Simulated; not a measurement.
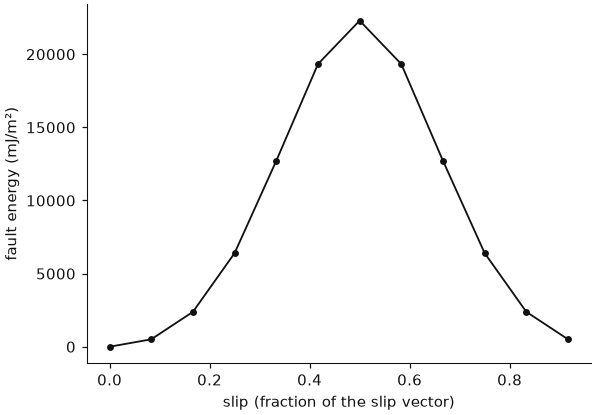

The plot gives the computed fault energy against slip for AlCo, space group Pm-3m (No. 221).

Structure:
```
CELL_PARAMETERS angstrom
0.00000 -2.85190 0.00000
0.00000 0.00000 -2.85190
8.55571 0.00000 0.00000
ATOMIC_POSITIONS crystal
Al 0.00000 0.00000 0.24998
Al 0.00000 0.00000 0.58332
Al 0.00000 0.00000 0.91665
Co 0.50000 0.50000 0.08332
Co 0.50000 0.50000 0.41665
Co 0.50000 0.50000 0.74998
```

How it was computed, with an electronic-structure code: rigid slide of a crystal across a plane by tilting cell vector c, one fault a cell, unrelaxed, by plane-wave density functional theory with PAW datasets, free energies less that of the undisturbed cell; scalar-relativistic. Level: PBE, no spin polarisation.

wave cutoff 420 eV; k mesh 21×21×7; occupations Gaussian; smearing width 0.15 eV; k shift (0, 0, 0) (mesh steps); start relaxed; height of the cut 0 (fraction of cell vector c); slip vector (1, -1) (multiples of cell vectors a and b).

The points at slip 0.5833, 0.6667, 0.75, 0.8333 and 0.9167 follow from computed ones by symmetry.

From this curve and the settings, what does the calculation give for the shear traction at the same points?

The shear traction goes from 0 GPa at slip 0.0000 to −32 GPa at 0.9167, not monotonically, with a high of 209 GPa at 0.3333 and a low of −209 GPa at 0.6667.

```
slip (fraction of the slip vector)  shear traction (GPa)
                            0.0000                     0
                            0.0833                    32
                            0.1667                    84
                            0.2500                   157
                            0.3333                   209
                            0.4167                   163
                            0.5000                     0
                            0.5833                  -163
                            0.6667                  -209
                            0.7500                  -157
                            0.8333                   -84
                            0.9167                   -32
```

Caveats: atoms far too close at some points of the scan; no spin polarisation, a magnetic state may lie lower.

Run times: 7 of the runs behind this (PBE single point; inputs of 6 atoms) needed 7.2 to 55 s of wall time each (median 39 s), on 2 threads of Intel Xeon 6975P-C (Granite Rapids). Launch command: `dft run input.yaml --threads 2 --pin off --max-ram 5120MiB --backend cpu --events-out ev --progress --plain --runs-dir out`. The hosts were shared, so the times are rough. The program was a development build.
